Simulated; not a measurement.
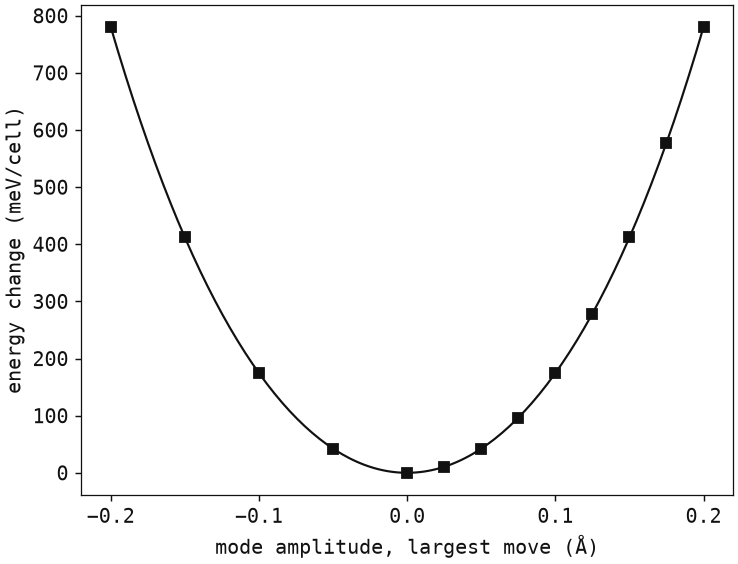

Energy change against mode amplitude for Au, space group Fm-3m (No. 225).

The points at mode amplitude −0.15, −0.05, 0.1 and 0.2 follow from computed ones by symmetry.

The energy rises on both sides of the starting structure, which is therefore the lowest of these points. The energy change is 780.2 meV/cell at mode amplitude −0.200 Å and 780.2 meV/cell at 0.200 Å; the lowest computed point is at mode amplitude 0.000 Å (0.0 meV/cell), and no other minimum shows. The harmonic force constant k (E = k x²/2 near the start) is 33.5 eV/Å². The phonon wavenumber is 152 cm⁻¹.

Computed with an electronic-structure code: a normal mode of the cell frozen into a crystal at growing amplitude, by plane-wave density functional theory with PAW datasets, free energies less that of the undisturbed cell; scalar-relativistic. Level: PBEsol, no spin polarisation.

wave cutoff 420 eV; k mesh 24×24×24; occupations Gaussian; smearing width 0.15 eV; k shift (0, 0, 0) (mesh steps); start relaxed.

Starting cell:
```
CELL_PARAMETERS angstrom
0.00000 -2.04193 -2.04193
-2.04193 0.00000 -2.04193
2.04193 2.04193 -4.08387
ATOMIC_POSITIONS crystal
Au 0.50000 0.50000 0.50000
Au 0.00000 0.00000 0.00000
```

Displacement pattern for amplitude 1 (x, y, z for each atom, in the order of the cell):
| atom | x | y | z |
| --- | --- | --- | --- |
| Au1 | 0.58 | 0.58 | −0.58 |
| Au2 | −0.58 | −0.58 | 0.58 |

Cost: 9 of the runs behind this (PBEsol single point; inputs of 2 atoms) needed 40 to 56 s of wall time each (median 48 s), on 2 threads of AMD EPYC (Zen 3). Launch command: `dft run input.yaml --threads 2 --pin off --max-ram 5120MiB --backend cpu --events-out ev --progress --plain --runs-dir out`. The hosts were shared with other jobs. The program was a development build.
